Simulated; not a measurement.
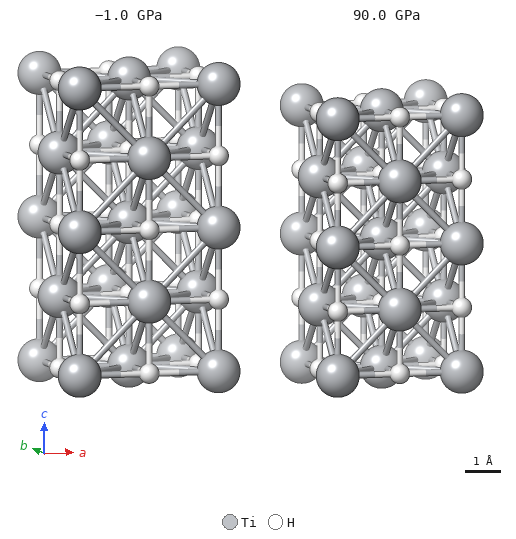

Crystalline TiH (set up in Fm-3m), relaxed (cell and atoms) at several target pressures. The picture shows the first and the last member. The picture is a ball-and-stick view of the conventional cell (4 times the calculation's cell), repeated 1 × 1 × 2 with one cell outlined, seen slightly off an axis. Lengths and directions refer to the drawn axes.

Computed with an electronic-structure code: DFT r2SCAN, scalar-relativistic, plane waves, PAW. Settings: plane-wave cutoff 500 eV; k-point mesh 18 × 18 × 18 at −1.0 to 50.0, 20 × 20 × 20 at 90.0 GPa; occupations gaussian; smearing width 0.1 eV; no spin polarisation; cell and atoms relaxed; force threshold 0.008 eV/Å.

```
pressure (GPa)  volume (Å³/atom)  a (Å)
          −1.0             9.152  4.183
           0.0             9.090  4.174
           1.0             9.029  4.165
           4.0             8.857  4.138
          12.0             8.466  4.076
          25.0                 ?      ?
          50.0             7.265  3.874
          90.0             6.520  3.736
```

**One row is withheld. What does the calculation give there?**

Murnaghan's form V = V₀(1 + B′P/B₀)^(−1/B′), with V₀ = 9.090 Å³ from the row at zero pressure, fits the other rows with B₀ = 151 GPa and B′ = 3.25 (largest miss 0.005 Å³). At 25.0 GPa it gives 9.090 × (1 + 3.25 × 25.0/151)^(−1/3.25) = 7.962 Å³ per atom. The calculation gives 7.962 Å³/atom (a = 3.994 Å). The estimate is right to the digits shown. From the first member to the last: Ti–Ti 2.958 → 2.642 Å, H–Ti 2.092 → 1.868 Å.

The whole series:

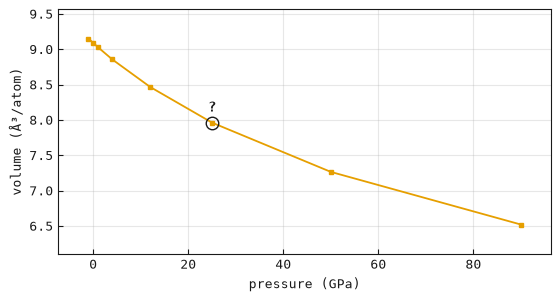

Run times: 8 of the runs behind this (inputs of 2 atoms) took 7 to 14 s of wall time each (median 13 s), on one thread (processor not recorded). Of these: r2SCAN cell relaxation, 13 s. The program was a development build.
